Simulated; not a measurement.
# PrTe: what the fields show

```
Pr Te
1.0
     6.31720    0.00000    0.00000
     0.00000    6.31720    0.00000
     0.00000    0.00000    6.31720
Pr Te
4 4
Direct
  0.00000 0.00000 0.00000
  0.50000 0.50000 0.00000
  0.50000 0.00000 0.50000
  0.00000 0.50000 0.50000
  0.50000 0.00000 0.00000
  0.00000 0.50000 0.00000
  0.00000 0.00000 0.50000
  0.50000 0.50000 0.50000
```

Space group Fm-3m; computed pressure about 3 GPa in this cell; the SCF solution may not be the lowest one; no Hubbard U on the f states and no spin–orbit coupling; the program warned that a lower state may break the symmetry and an open shell was started evenly filled; spin-polarised.

Method: the program Kohn-Sham DFT of a periodic cell, PBE, built-in PAW.

Core electrons are frozen (PAW), and the valence fields are smoothed inside the atomic spheres.

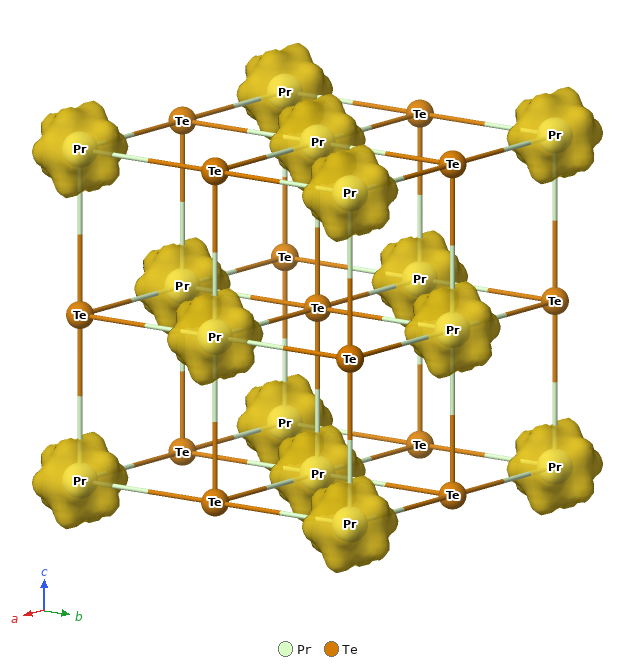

Figure 1. Isosurface of the spin density (up minus down) at +0.2 e/Å³ (yellow), seen at an oblique angle. Sticks mark near contacts.

Where is the spin, and how is it ordered?

The spin density sits on Pr: +2.4 μB (×4) in one cell of 8 atoms: parallel moments, as they must be, since the calculation's own cell holds one magnetic site. The cell of the calculation (2 atoms) carries 2.6 μB of net spin moment.

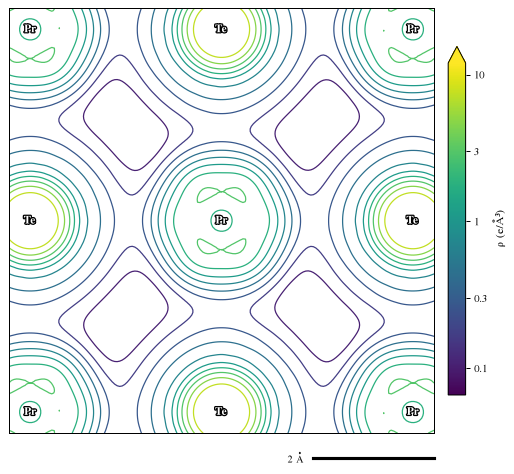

Figure 2. Valence charge density (pseudo) on the (010) plane of the conventional cell.

What do the fields say about this system?

Atoms in the plane: Pr and Te. Pr–Te (3.16 Å): ρ is about 0.21 e/Å³ halfway. Between the atoms the lowest density in this plane is 0.07 e/Å³.

Timing: the PBE single point behind this (2 atoms in its input) took 11 s on 2 threads of Arm Neoverse V2, with a peak memory of 0.36 GiB. The command was `dft run input.yaml --threads 2 --pin off --max-ram 5120MiB --backend cpu --events-out ev --progress --plain --runs-dir out`. The host was shared, so the time is rough. The program was a development build.
